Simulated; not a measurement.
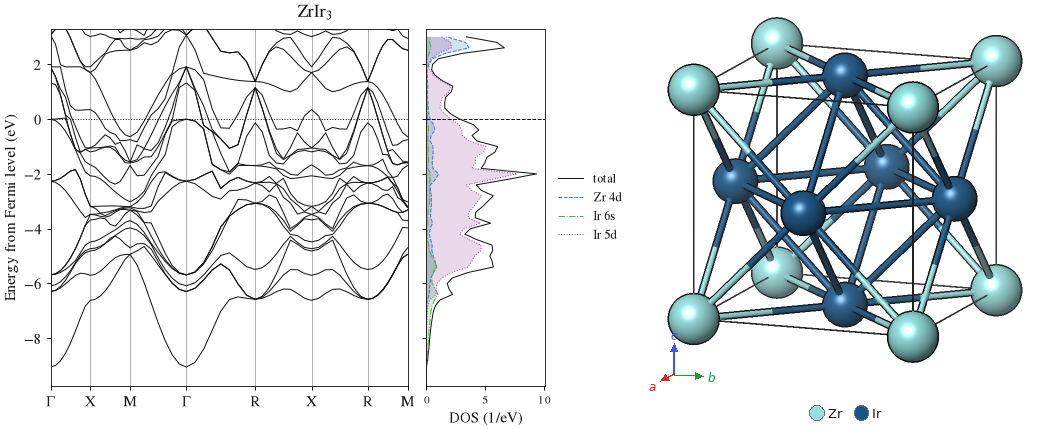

Describe the figure.

Band structure and density of states of ZrIr3, space group Pm-3m, 4 atoms in the cell, beside the structure. Method: DFT, PBE, PAW with the program's default frozen-core files, scalar-relativistic, no spin polarisation, 9×9×9 k mesh, Fermi-Dirac smearing of 0.03 eV. Energies are counted from the Fermi level. The path runs straight from each named point to the next. The partial curves are projected on Löwdin-orthogonalised atomic shells.

A metal: bands cross the Fermi level along this path. Bands cross the Fermi level on every line of the path. The density of states at the Fermi level isn't well fixed here: it changes fast, and within 0.3 eV it runs from 1.8 to 4.2 per eV and cell. By projected weight, the states within 0.3 eV of the Fermi level are Ir 5d (75 %) and Zr 4d (15 %).

The cell is at 8 GPa in this functional. Spin-orbit coupling is left out, which matters for Ir.

Run time: the run behind this (4 atoms in its input) took 32 s on one thread (processor not recorded). The command was `dft run input.yaml --threads 1 --pin off --max-ram 3072MiB --backend cpu --events-out ev --progress --plain --runs-dir out`. The program was a development build.
